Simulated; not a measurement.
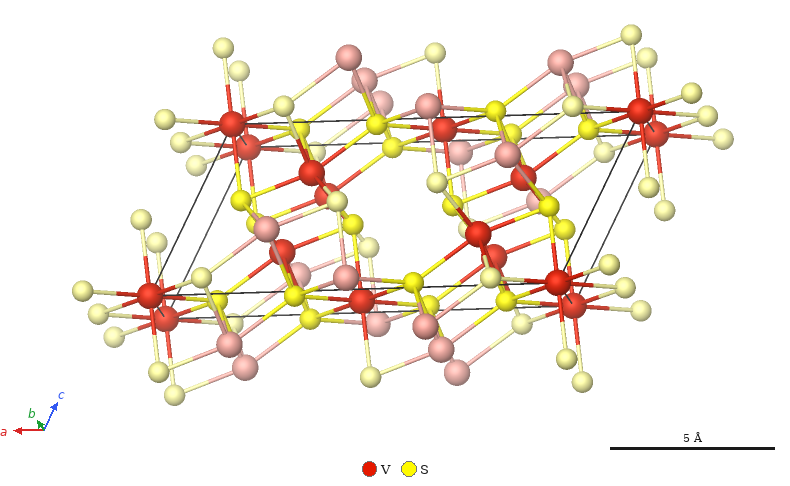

An orthographic ball-and-stick view of the structure, from a general direction. The conventional unit cell is outlined; an atom on or near a face, edge or corner is repeated at each equivalent position. Outside the box, the atoms bonded to those within are drawn, in fainter colours.

Find the formula by counting the atoms in the cell.

Answer. V3S4. The cell holds 6 V, 8 S, counting shared atoms by their share.

Give the crystal system and centring.

Answer. Base-centred monoclinic.

Which space group does it belong to?

Answer. C2/m (No. 12), with V on 4i, V on 2a, S on 4i and S on 4i.

What is the coordination of V?

Answer. Six S in a distorted octahedral arrangement at about 2.3 to 2.5 Å. Not all metal-metal contacts are counted.

In how many dimensions do the bonds extend?

Answer. The bonds build a three-dimensional framework.

It goes back to a structure as deposited in the Crystallography Open Database. Earlier steps of the study, as a rule a relaxation of our own, may have changed the cell and positions, so they can lie some per cent off the listed ones. It was run through an electronic-structure code as a DFT input.

At this level of theory the run's own cell isn't at rest (force components up to 0.8 eV/Å), so its distances can differ from those at equilibrium, the more so the softer the solid.

Cost: the run behind this (7 atoms in its input) took 55 s (wall time) on 2 threads of Intel Xeon Platinum 8259CL (Skylake/Cascade Lake), with a peak memory of 0.66 GiB. Command: `dft run input.yaml --threads 2 --pin off --max-ram 5120MiB --backend cpu --events-out ev --progress --plain --runs-dir out`. The host was shared, so the time is rough. The program was a development build.
